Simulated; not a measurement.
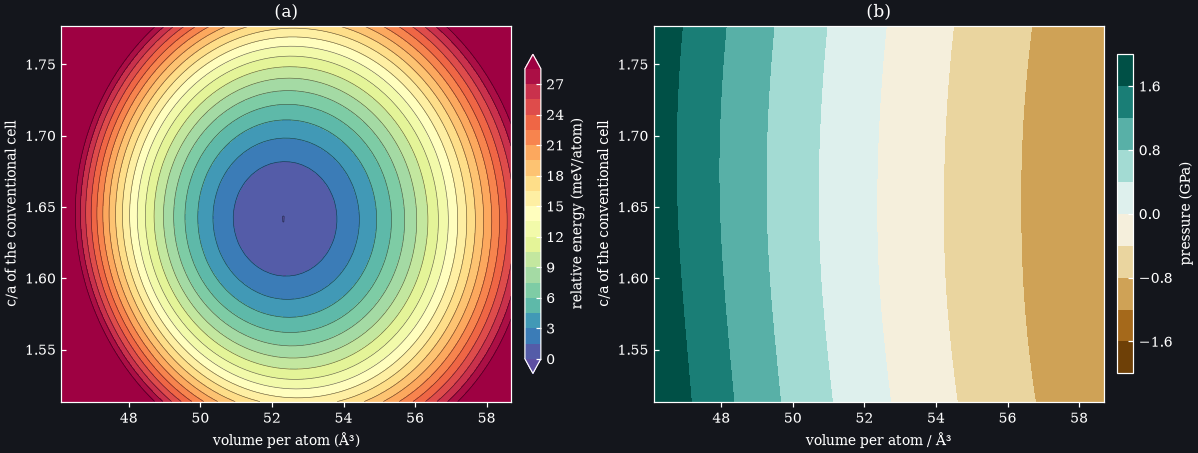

Sr (P6_3/mmc, No. 194; 2 atoms in the cell). 
- The energy is mapped over volume and the cell's shape.
- The first coordinate is: volume per atom; the second: c/a of the conventional cell.
- Nothing is relaxed (symmetry fixes all fractional coordinates).
- Grid: 7 × 7 points.
- Points are written as (first, second).
- All energies are given in meV/atom relative to the lowest grid point.
- Theory: DFT PBEsol, scalar-relativistic, plane waves, PAW. Settings: cutoff 420 eV, k-mesh 15×15×8 in the order of the run's cell vectors, gaussian smearing 0.15 eV, no spin polarisation.

Panel (a) is the energy and panel (b) the computed pressure on the same grid.

Drawn: filled contours, one colour for all values above the top of the scale. Between grid points the surface is interpolated.

How does the pressure vary over the map, and what is it at the lowest grid point?

It runs from −1.16 GPa at (58.7 Å³, 1.640) to 1.98 GPa at (46.1 Å³, 1.514). At the lowest grid point, (52.4 Å³, 1.640), it is −0.01 GPa. The pressure is minus the slope of the energy with volume, so it vanishes at the true minimum, which need not be a grid point.

| c/a of the conventional cell ↓, volume per atom → | 46.1 | 48.2 | 50.3 | 52.4 | 54.5 | 56.6 | 58.7 |
| --- | --- | --- | --- | --- | --- | --- | --- |
| 1.777 | 1.88 | 1.18 | 0.57 | 0.05 | −0.40 | −0.79 | −1.11 |
| 1.730 | 1.84 | 1.13 | 0.53 | 0.01 | −0.44 | −0.82 | −1.15 |
| 1.684 | 1.82 | 1.11 | 0.51 | −0.01 | −0.45 | −0.84 | −1.16 |
| 1.640 | 1.84 | 1.12 | 0.51 | −0.01 | −0.46 | −0.84 | −1.16 |
| 1.597 | 1.88 | 1.15 | 0.53 | 0.00 | −0.45 | −0.83 | −1.15 |
| 1.554 | 1.93 | 1.20 | 0.57 | 0.03 | −0.42 | −0.81 | −1.13 |
| 1.514 | 1.98 | 1.25 | 0.61 | 0.08 | −0.38 | −0.77 | −1.10 |

The run behind this (2 atoms in its input) took 15 min of wall time on one thread of Arm Neoverse N1. Command: `dft run input.yaml --threads 1 --pin off --max-ram 2048MiB --backend cpu --events-out ev --progress --plain --runs-dir out`. The host was shared with other jobs. The program was a development build.
